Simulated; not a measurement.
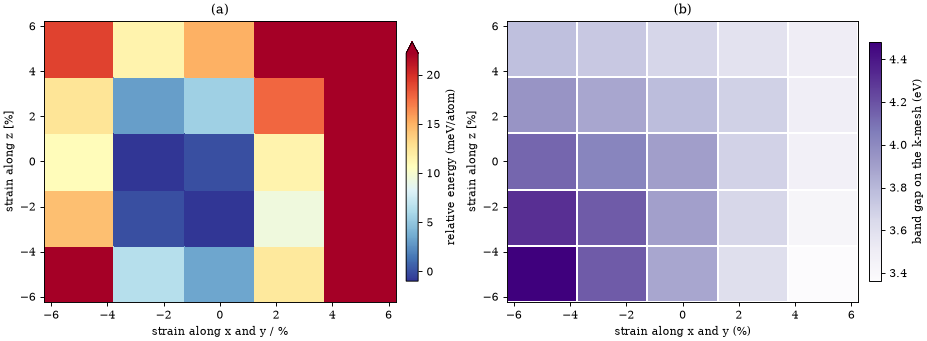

RbBr (Pm-3m, No. 221; 2 atoms in the cell). 
- The cell is strained homogeneously, by one strain along x and y and another along z, with fractional coordinates fixed (x, y and z along the cube axes).
- First axis: strain along x and y. Second axis: strain along z.
- Grid: 5 × 5 points.
- Points are written as (first, second).
- All energies are given in meV/atom relative to the unstrained cell.
- The reference cell is the one listed in the database, not relaxed at this level.
- Theory: DFT PBEsol, scalar-relativistic, plane waves, PAW. Settings: cutoff 420 eV, k-mesh 6×6×6, gaussian smearing 0.05 eV, no spin polarisation.

Panel (a) is the energy; panel (b) is the computed band gap on the k-mesh, in eV.

In the figure: one coloured cell a grid point, one colour for all values above the top of the scale.

### How does the band gap on the k-mesh vary over the map, and what is it at the lowest grid point?

It runs from 3.36 eV at (5.0 %, −5.0 %) to 4.48 eV at (−5.0 %, −5.0 %). At the lowest grid point, (−2.5 %, 0.0 %), it is 4.03 eV.
